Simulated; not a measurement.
**Run report: C$_{10}$F, single-point calculation (part 1 of 2)**

- system: C$_{10}$F (slab, 11 atoms in the cell)
- method: DFT LDA, scalar-relativistic, plane waves, PAW, PAW set soft_1, spin-polarised

The structure derives from an entry of the Crystallography Open Database. Figures and captions count atoms from 1; the log counts them from 0 in places.

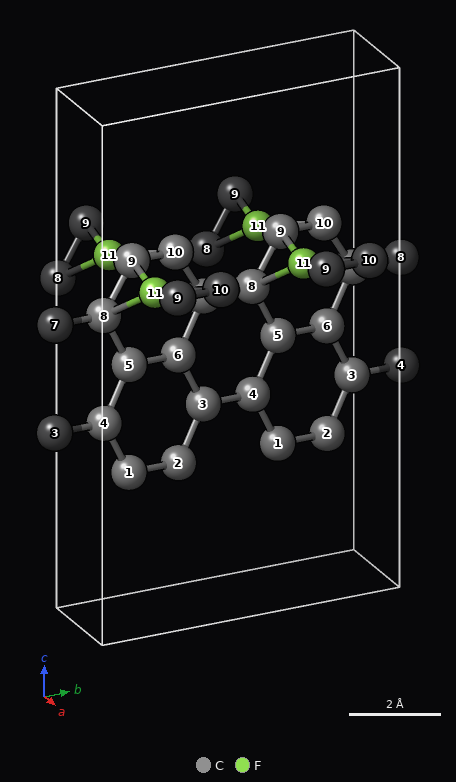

Figure 1. The input geometry (ball-and-stick view of the 1 × 2 repeat of the cell, with the vacuum cut short, seen slightly off an axis; neighbours outside the cell are drawn fainter; atoms are numbered from 1 in the order of the input). An atom can appear more than once, as a periodic image.

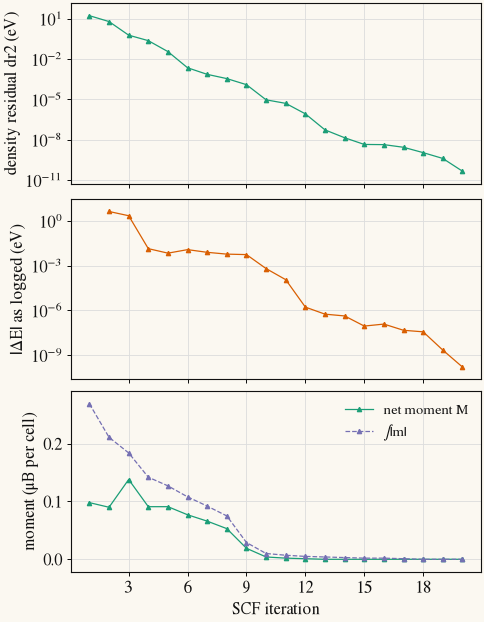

Figure 2. Convergence of the self-consistent field: density residual dr2, size of the energy change and magnetic moment against the SCF iteration. The residual falls at every step. The net moment goes from 0.1 to 0.0 μB per cell, and ∫|m| falls to zero.

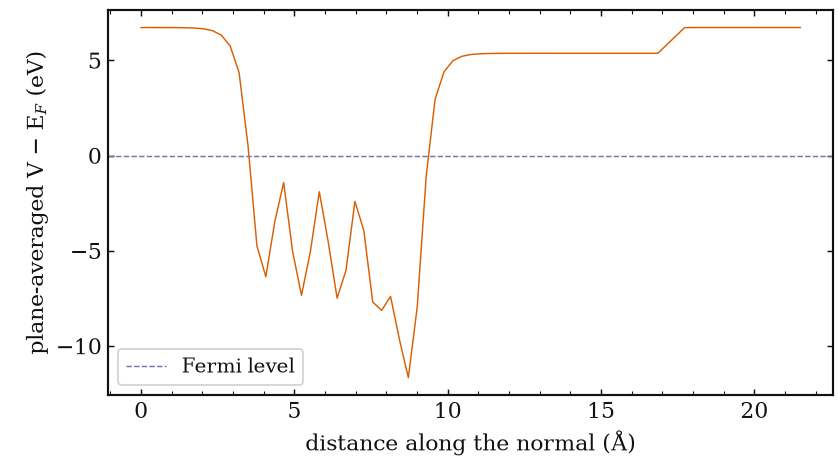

Figure 3. Plane average of the electrostatic potential energy of an electron across the cell, from the Fermi level. The vacuum level lies 5.37 eV above the Fermi level on the upper side and 6.73 eV on the lower.

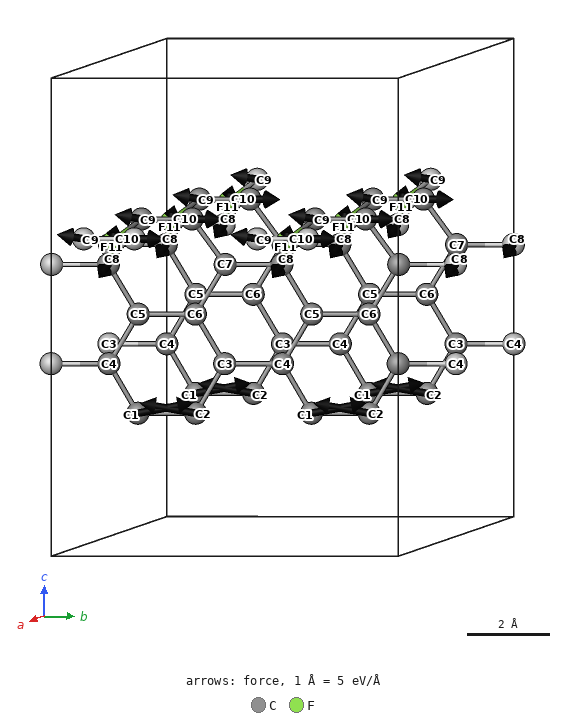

Figure 4. Forces on the atoms as black arrows (ball-and-stick view of the 2 × 2 repeat of the cell, with the vacuum cut short, seen slightly off an axis; neighbours outside the cell are drawn fainter; atoms are numbered from 1 in the order of the input); the smallest are left out. The largest act on C2 (6.94 eV/Å); C1 (6.88 eV/Å); C10 (3.91 eV/Å); C9 (3.45 eV/Å), among others. The geometry is not a stationary point of this energy.

These pictures come from the run below.

### The input
```yaml
crystal:
  lattice:
    - [3.6007760161, 0.0, 0.0]
    - [-1.6597064859, 3.8953906486, 0.0]
    - [0.0, 0.0, 21.7916832212]
  atoms:
    - { symbol: C, position: [0.5002258007, 0.3334086002, 0.1835562659] }
    - { symbol: C, position: [0.4997741993, 0.6665913998, 0.1835562659] }
    - { symbol: C, position: [0.5002258007, 0.8334086002, 0.2396472329] }
    - { symbol: C, position: [0.4997741993, 0.1665913998, 0.2396472329] }
    - { symbol: C, position: [0.5000916115, 0.3353041231, 0.2956998833] }
    - { symbol: C, position: [0.4999083885, 0.6646958769, 0.2956998833] }
    - { symbol: C, position: [0.5001245187, 0.8366737304, 0.3519846252] }
    - { symbol: C, position: [0.4998754813, 0.1633262696, 0.3519846252] }
    - { symbol: C, position: [0.5003807573, 0.3543365537, 0.4034421358] }
    - { symbol: C, position: [0.4996192427, 0.6456634463, 0.4034421358] }
    - { symbol: F, position: [1.0003807573, 0.3543365537, 0.3896754158], spin: 1.0 }
basis:
  ecutwfc: 420
kpoints:
  mp_grid: { grid: [8, 7, 1] }
hamiltonian:
  xc: lda
  pseudopotentials: { kind: paw, paw: { folder: soft_1 } }
scf:
  occupations: { method: gaussian, width: 0.05 }
output:
  forces: true
  eigenvalues: true
  populations: true
magnetization:
  spin_polarized: true
efield:
  axis: 3
  dipole_correction: true
  ramp_width: 0.04
```

Launched with:
```bash
dft run input.yaml --threads 1 --pin off --max-ram 3072MiB --backend cpu --events-out ev --progress --plain --runs-dir out
```

### Output
```
Warning: [file] the record states the generating functional pbe (its physics header spells it `PBE`), which answers neither for hamiltonian.xc's functional nor for the lda family's — results may be inconsistent (PPs are generated against a specific XC)
Warning: [file] the record states the generating functional pbe (its physics header spells it `PBE`), which answers neither for hamiltonian.xc's functional nor for the lda family's — results may be inconsistent (PPs are generated against a specific XC)
Engine: dft, aarch64-unknown-linux-gnu
Pseudopotentials: kind: paw
Pseudopotential: C, paw, valence charge 4, recommended cutoff 420 eV (normal), [file]
Pseudopotential: F, paw, valence charge 7, recommended cutoff 420 eV (normal), [file]
Functional definition: SPW92
  exchange = slater_x
  correlation = pw_c
Crystal: 11 atoms, lattice volume = 305.660 Å³
Basis set: ecut = 420 eV, 5907 PW (Γ)
Bands: 35, of which v1, the nominal top of the filled ones, is band 24 counted from 1 (23 counted from 0)
Symmetry: 1 space group operations
k-points: 29 of 56 (time reversal used)
Non-local potential: C, projectors of the file, l = 0: 2, l = 1: 2, l = 2: 1
Non-local potential: F, projectors of the file, l = 0: 2, l = 1: 2, l = 2: 1
PAW form: soft (Blöchl's): semilocal exchange-correlation on the pseudo side does not see the compensation charge
PAW frozen core: C, regenerated for the run's functional, and the local potential with it (the file was generated under x = pbe(κ = 0.804, μ = 0.2195149727645171), c = pbe(β = 0.06672455060314922))
PAW frozen core: F, regenerated for the run's functional, and the local potential with it (the file was generated under x = pbe(κ = 0.804, μ = 0.2195149727645171), c = pbe(β = 0.06672455060314922))
PAW one-centre angular grid: C, 110 points (default); XC on 64 Gauss nodes
PAW one-centre angular grid: F, 110 points (default); XC on 64 Gauss nodes
Initial density: superposition of atomic densities (neutral atoms: chi_scale 0, normalization atom)
Starting moments: Σ|m| = 1 μB on 1 of 11 sites
Initial wavefunctions: pseudopotential atomic-orbital guess
Functional: x = slater, c = lda
```

Timing: a run of the LDA single point behind this (11 atoms in its input) took 4 min of wall time on one thread of Arm Neoverse N1, with a peak memory of 0.69 GiB. The host was shared, so the time is rough. The program was a development build.
